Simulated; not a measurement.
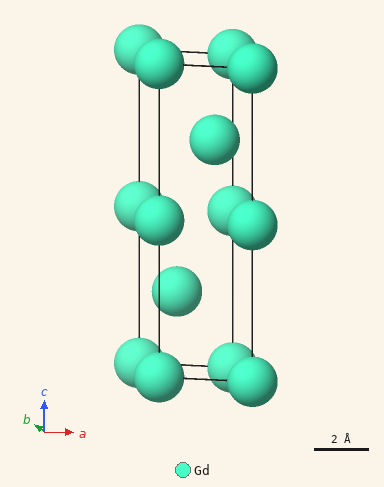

The figure gives a spheres-only picture of the atoms, viewed slightly off an axis. The lines enclose the unit cell; boundary atoms appear with their images.

What is the number of atoms per cell?

Answer. 4 (gadolinium), counting shared atoms by their share.

Identify the parent structure behind the distortion.

Answer. Strictly the space group is P-3m1 (No. 164, within 0.01 Å). It is a distorted form of a primitive hexagonal structure, space group P6_3/mmc (No. 194) within 0.25 Å: double hexagonal close-packed (α-La type).

It goes back to a structure listed in the Materials Project. Earlier steps of the study may have refined or changed the cell and positions. It was the input of a calculation with the program.

Cost: the run behind this (4 atoms in its input) took 52 s on 2 threads of Arm Neoverse V2, with a peak memory of 0.77 GiB. The host was shared with other jobs. The program was a development build.
